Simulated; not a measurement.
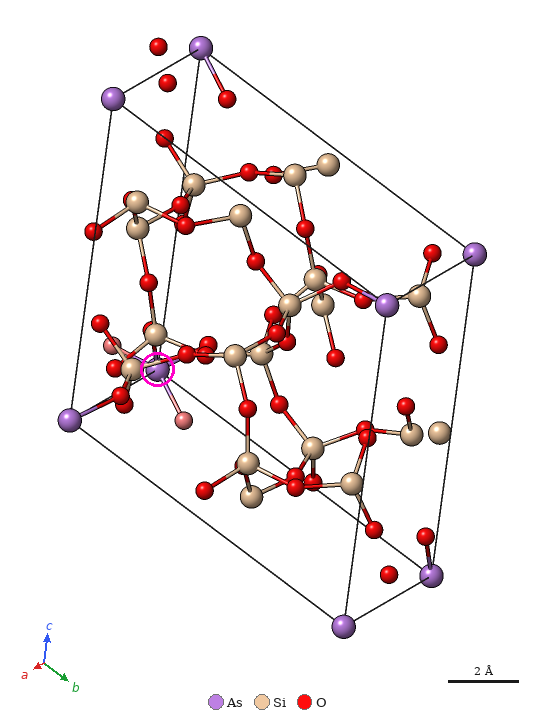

Shown here is a ball-and-stick view of the crystal, taken slightly off an axis. The frame is the simulation cell; atoms at its boundary are shown with their periodic copies. The neighbours of the ringed atom that lie outside the box are added in fainter colours.

Edges and angles: a = 9.906 Å, b = 9.906 Å, c = 9.906 Å, α = 119.61°, β = 119.61°, γ = 90.68°.

The composition is Si₁₅AsO₃₂.

To which atoms is each Si bonded?

Four O in a tetrahedral arrangement at about 1.6 Å.

Identify the circled atom and its coordination.

It is the only arsenic atom in the cell, bonded to four O at about 1.8 to 1.9 Å.

Describe the connectivity.

The bonds build a three-dimensional framework.

The structure comes from a measured structure from the Crystallography Open Database, repeated into a supercell with a point defect put in. The atoms were relaxed in a fixed cell with the program, DFT, PBE, plane-wave PAW, scalar-relativistic.

Time and hardware: a run of the calculation behind this (48 atoms in its input) took 22 min of wall time on 4 threads of Arm Neoverse V2, with a peak memory of 4.7 GiB. The host was shared, so the time is rough. The program was a development build.
